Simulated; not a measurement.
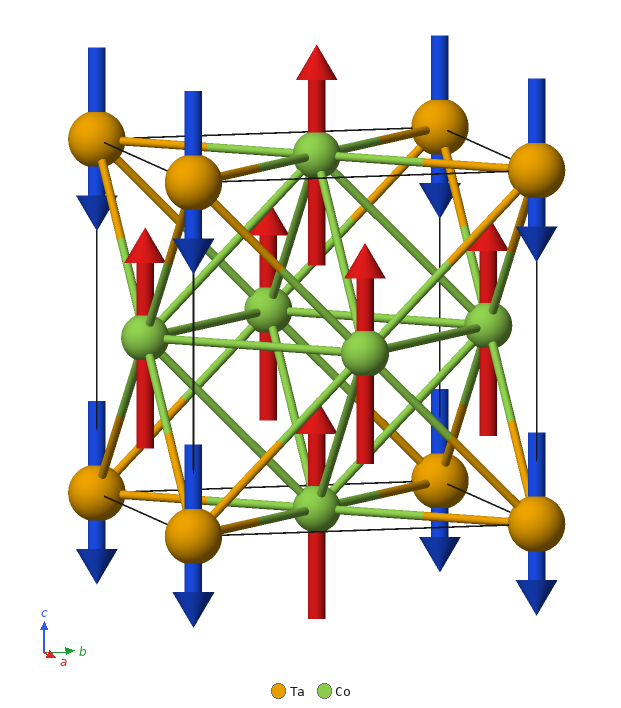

The crystal in a ball-and-stick representation, seen slightly off an axis. Thin lines show the simulation cell, with boundary atoms drawn in all their periodic places. Arrows are the site magnetic moments above 0.25 μB; longer means larger, and red and blue are up and down (without spin-orbit coupling the axis itself is arbitrary).

This is the state reached for TaCo$_{3}$. Level of theory and settings: DFT PBEsol, scalar-relativistic, plane waves, PAW, a basis cut at 420 eV, Brillouin-zone sampling on a 12×12×12 mesh, Gaussian smearing of 0.1 eV, collinear spins.

Characterise the magnetic order.

Answer. Ferrimagnetic (within this cell). Site moments: 1 Ta −0.3 μB and 3 Co +0.8 μB. The net spin moment of the whole cell is 1.9 μB, including what lies between the atoms and on sites without an arrow.

It goes back to a structure listed in the Materials Project, with elements exchanged, so it need not be a known form of the compound. The cell was then strained or its atoms displaced on purpose. The program was used for an electronic-structure calculation on it.

At this level of theory the cell isn't at rest (stretched, at -35 GPa), so its distances can differ from those at equilibrium, the more so the softer the solid, and its magnetic state may change on relaxation.

The PBEsol single point behind this (4 atoms in its input) took 77 s of wall time on one thread (processor not recorded). Command: `dft run input.yaml --threads 1 --pin off --max-ram 1331MiB --backend cpu --events-out ev --progress --plain --runs-dir out`. The program was a development build.
